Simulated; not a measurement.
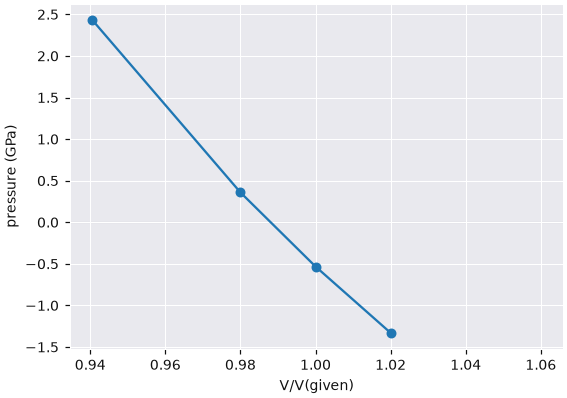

The figure shows the pressure against V/V(given) for BaS, space group Fm-3m (No. 225).

Cell as given: a = 4.562 Å, b = 4.562 Å, c = 4.562 Å, α = 60.00°, β = 60.00°, γ = 60.00°; 2 atoms.

Method: periodic Kohn-Sham DFT of a crystal at fixed atoms, scaled to the stated factor times the given cell; pressure positive in compression. Level: r2SCAN.

- method: frozen-core PAW
- relativity: scalar
- k mesh: 7×7×7
- occupations: Fermi–Dirac
- smearing width: 0.02 eV
- wave cutoff: 500 eV
- PAW set: soft_2

V(given) is 33.56 Å³/atom.

The point at V/V(given) 1.060 is left out of the plot. What does the calculation give there?

| V/V(given) | pressure (GPa) |
| --- | --- |
| 1.060 | −2.686 |

Caveats: PAW files made with PBE; no spin-orbit coupling on heavy atoms.

Run times: 5 timed runs behind this (inputs of 2 atoms) needed 6.1 to 15 s of wall time each (median 6.2 s), on one thread (processor not recorded). The program was a development build.
